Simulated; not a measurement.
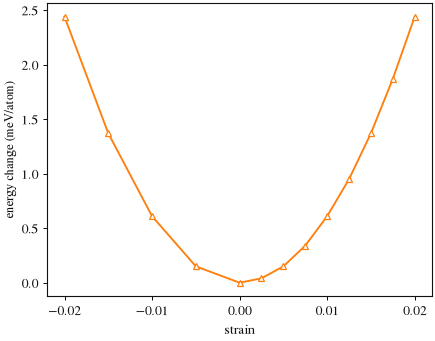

The plot gives the computed energy change against strain.

Calculation: homogeneous strain of a crystal along one Voigt pattern with engineering shear, fractional coordinates fixed, by plane-wave density functional theory with PAW datasets, free energies less that of the undisturbed cell; scalar-relativistic. Level: r2SCAN, no spin polarisation.

> For which of these solids was it computed?
A. Sn, Immm (No. 71), 28.7 Å³/atom, strain pattern [1, 1, 0, 0, 0, 0]
B. TaRu, Pm-3m (No. 221), 16.2 Å³/atom, strain pattern [0, 0, 0, 0, 0, 1]
C. AlN, P6_3mc (No. 186), 10.4 Å³/atom, strain pattern [0, 0, 0, 0, 0, 1]

C, AlN: energy change from 0.00 meV/atom to 2.44 meV/atom. The others give: TaRu, energy change from 0.00 meV/atom to 13.01 meV/atom; Sn, energy change from −8 meV/atom to 196 meV/atom.

For AlN, limits of the calculation: reference crystal is not relaxed.

For Sn, limits of the calculation: reference crystal is not relaxed.

For TaRu, limits of the calculation: reference crystal is not relaxed.

Timing: 28 of the runs behind this (r2SCAN single point) took 6.6 s to 1.7 min of wall time each (median 36 s), on one thread of various Intel Xeon processors. The hosts were shared with other jobs. The program was a development build.
